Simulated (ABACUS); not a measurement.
## A series of single points on TiNi

System: TiNi (Pm-3m, 2 atoms in the cell).
Method: Kohn-Sham DFT of a periodic cell, PBE, PseudoDojo NC SR 0.4.1 PBE standard, spin-polarised (ABACUS 3.10.1).

The 7 runs differ only in the geometry, by an even scaling of the cell at fixed fractional positions. The structure derives from a Materials Project entry.

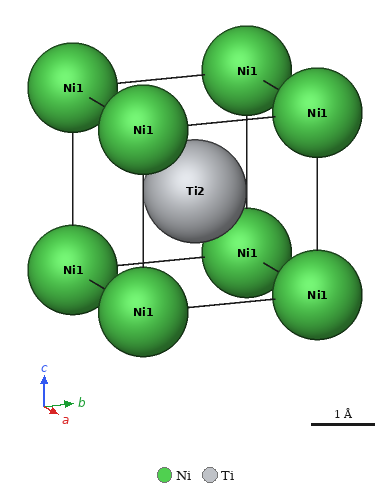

Figure 1. The structure of run 4 (spheres-only view of the cell of the calculation, seen slightly off an axis; atoms are numbered from 1 in the order of the input).

### Input file of run 4
```
INPUT_PARAMETERS
suffix              TiNi
calculation         scf
basis_type          lcao
pseudo_dir          ./
orbital_dir         ./
symmetry            1
dft_functional      pbe
ecutwfc             100
pseudo_rcut         10
nspin               2
nbands              20
ks_solver           genelpa
smearing_method     fd
smearing_sigma      0.00367493
scf_thr             1e-07
scf_nmax            100
mixing_type         broyden
mixing_beta         0.4
cal_force           1
cal_stress          1
out_mul             1
```

### File STRU of run 4
```
ATOMIC_SPECIES
Ni 58.6934 Ni.upf
Ti 47.8670 Ti.upf

NUMERICAL_ORBITAL
Ni_confined-atom_7au_3s2p2d1f.orb
Ti_confined-atom_7au_3s2p2d1f.orb

LATTICE_CONSTANT
1.8897261246

LATTICE_VECTORS
2.9880661300 0.0000000000 0.0000000000
0.0000000000 2.9880661300 0.0000000000
0.0000000000 0.0000000000 2.9880661300

ATOMIC_POSITIONS
Direct

Ni
0.0
1
0.0000000000 0.0000000000 0.0000000000 1 1 1 mag 1

Ti
0.0
1
0.5000000000 0.5000000000 0.5000000000 1 1 1 mag 1
```

### File KPT of run 4
```
K_POINTS
0
Gamma
9 9 9 0 0 0
```

Command:
```bash
OMP_NUM_THREADS=1 mpirun -np 4 abacus > log
```

Run 2 differs from it as follows:
```diff
-2.9880661300 0.0000000000 0.0000000000
-0.0000000000 2.9880661300 0.0000000000
-0.0000000000 0.0000000000 2.9880661300
+2.9476819075 0.0000000000 0.0000000000
+0.0000000000 2.9476819075 0.0000000000
+0.0000000000 0.0000000000 2.9476819075
```

### Results, with one run withheld

```tsv
run	volume per atom (Å³)	free energy per atom, from the lowest run given (meV)	pressure (GPa)
1	12.539	55.87	16.77
2	12.806	?	?
3	13.073	14.89	8.12
4	13.340	4.77	4.43
5	13.606	0.00	1.10
6	13.873	0.76	−1.92
7	14.140	6.38	−4.63
```

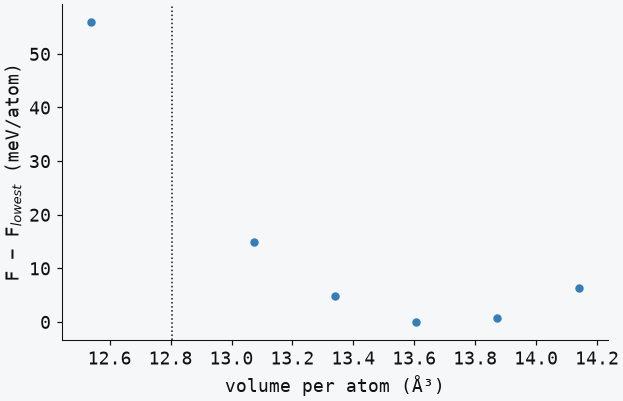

Figure 2. Free energy per atom of the runs given; the dotted line marks run 2.

Estimate the energy of run 2 from the others.

A cubic polynomial in V^(−2/3) (the Birch–Murnaghan form), fitted to the 6 runs given, misses them by at most 0.17 meV per atom. With x = V^(−2/3) − 0.17716 Å⁻², it reads F = 2.8491 + 2485.2 x + 4.9762e+05 x² + 67413 x³ (meV per atom). At run 2 it gives 31.85 meV per atom, and the run itself gives 31.98. The slope of the fit gives a pressure −dF/dV of 12.19 GPa there, and the run prints 12.23 GPa. The fit has its minimum at 13.699 Å³ per atom, where V d²F/dV² gives 158 GPa: the bulk modulus at this level, since symmetry fixes the shape and the positions.

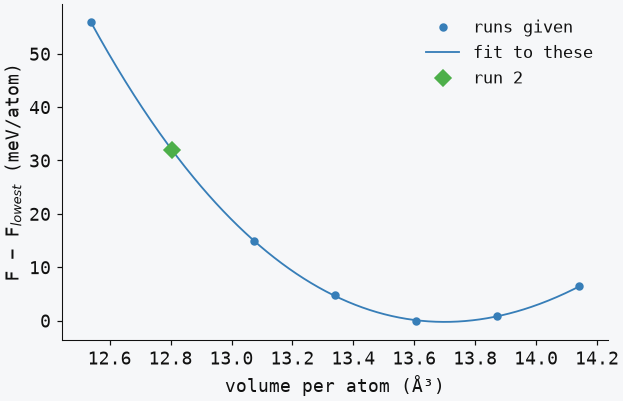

Figure 3. The fit and the withheld run.

### Some lines of the output (run 2)
```
[...]
 E_Fermi        1.2902628988         17.5549273411
 E_Fermi        1.2902442796         17.5546740150
 E_Fermi        1.2902542395         17.5548095260
 E_Fermi        1.2902563253         17.5548379048
 E_Fermi        1.2902560246         17.5548338140
 E_Fermi        1.2902560432         17.5548340660
 E_Fermi        1.2902562141         17.5548363923
 E_Fermi        1.2902561971         17.5548361610
 E_KS(sigma->0) -454.3320359759      -6181.5044732126
 E_Fermi        1.2902561474         17.5548354845
 final etot is -6181.5184223 eV
 EFERMI = 17.554835484 eV
 TOTAL-PRESSURE: 122.257667 KBAR
 !FINAL_ETOT_IS -6181.5184223371470580 eV
```

Notes: Points of doubt noted for this run: home made orbitals.

Wall-clock times with 2 atoms in the input: PBE single point, 17 s; PBE equation of state (6 runs), 15 to 20 s each. They ran on 4 MPI ranks of Intel Xeon Platinum 8488C (Sapphire Rapids). Each time covers all that its run computed. The hosts were shared with other jobs.
